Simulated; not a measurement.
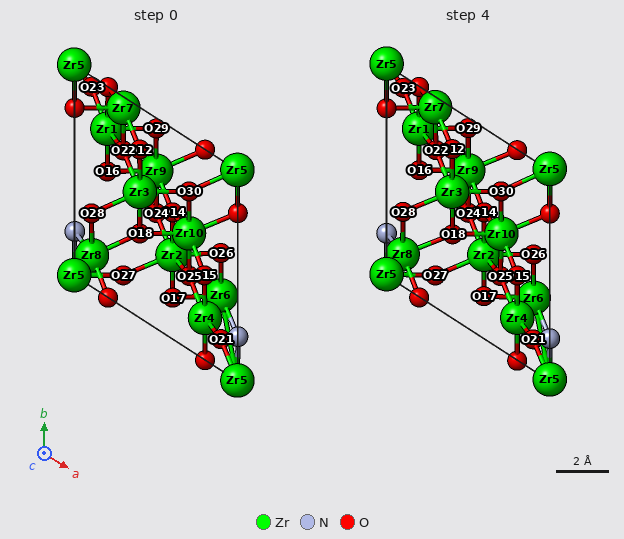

The structure of a defect cell of composition Zr10NO19 (cell charge −1) before (left) and after (right) a relaxation, at one scale.

A ball-and-stick model of the cell of the calculation, seen along the c axis.

Case: N on a O site (e), charge -1, atoms relaxed at the host's cell.

Theory: DFT PBE, scalar-relativistic, plane waves, PAW. Settings: plane-wave cutoff 420 eV; k-point mesh 2 × 2 × 2; occupations gaussian; smearing width 0.01 eV; mesh shifted by (0.5, 0.5, 0.5); no spin polarisation; atoms relaxed in a fixed cell; force threshold 0.025 eV/Å; at most 45 steps.

Q: Summarise the run.

A: Over 4 geometry steps the energy falls by 0.550 eV per cell of the calculation. The largest force component goes from 2.9 to 0.0086 eV/Å. The largest moves, 0.11 Å, are those of Zr atoms. Largest moves by element: Zr 0.11 Å, N 0.10 Å, O 0.09 Å. The cell stays as it was. Near-neighbour distances that change, for instance: N–Zr 2.232 → 2.088 Å, Zr–Zr 3.387 → 3.259 Å, N–Zr 2.119 → 2.032 Å, O–Zr 2.083 → 2.157 Å. Among the angles between lasting bonds that change: Zr–O–Zr 104.5° → 99.0°, Zr–N–Zr 155.9° → 150.9°, Zr–O–Zr 151.6° → 154.9°. Cost: 41 s on 4 threads of Intel(R) Xeon(R) Platinum 8259CL CPU @ 2.50GHz (Skylake/Cascade Lake), on a shared host, peak memory 1.6 GiB.

Limits of the set-up: the periodic images lie only 8.3 Å apart, so the values are limited by the cell's size; the cell is charged, on a uniform background, and energies carry no finite-size correction.
